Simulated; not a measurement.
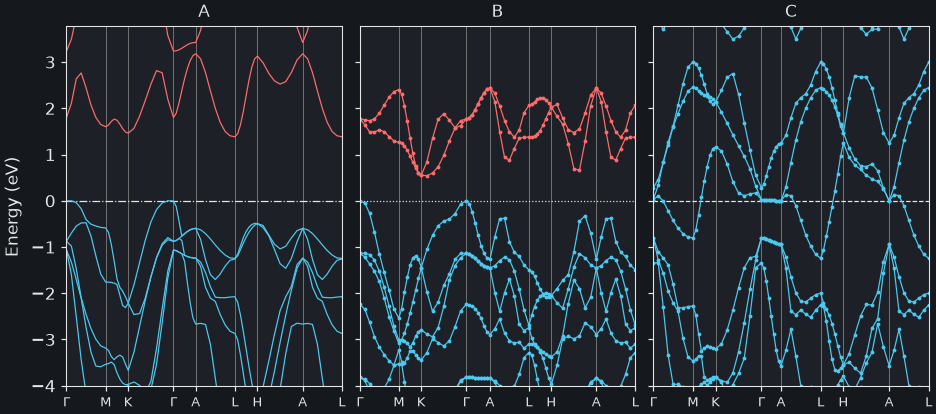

Band structures of three compounds with space group P-3m1 and 3 atoms in the cell that differ in one element, each in its own cell. Zero is the valence-band top, or the Fermi level for a metal. DFT, PBE, PAW with the program's default frozen-core files, scalar-relativistic, no spin polarisation.

Which panel is which compound? They are SnS2, TaS2 and PtS2.

Answer. A is SnS2; B is PtS2; C is TaS2. Gaps along the path: SnS2 1.38 eV (indirect), at 20.5 Å³ per atom; TaS2 no gap (a metal), at 19.0 Å³ per atom; PtS2 0.54 eV (indirect), at 18.3 Å³ per atom.

SnS2: the atoms aren't at rest in this cell (largest force 0.5 eV/Å), so the relaxed material can differ. TaS2: the atoms aren't at rest in this cell (largest force 1.2 eV/Å), so the relaxed material can differ. PtS2: the atoms aren't at rest in this cell (largest force 0.3 eV/Å), so the relaxed material can differ. Spin-orbit coupling is left out, which matters for Pt.

Time and hardware: 3 timed runs behind this (inputs of 3 atoms) needed 21 to 31 s of wall time each, on one thread (processor not recorded). The program was a development build.
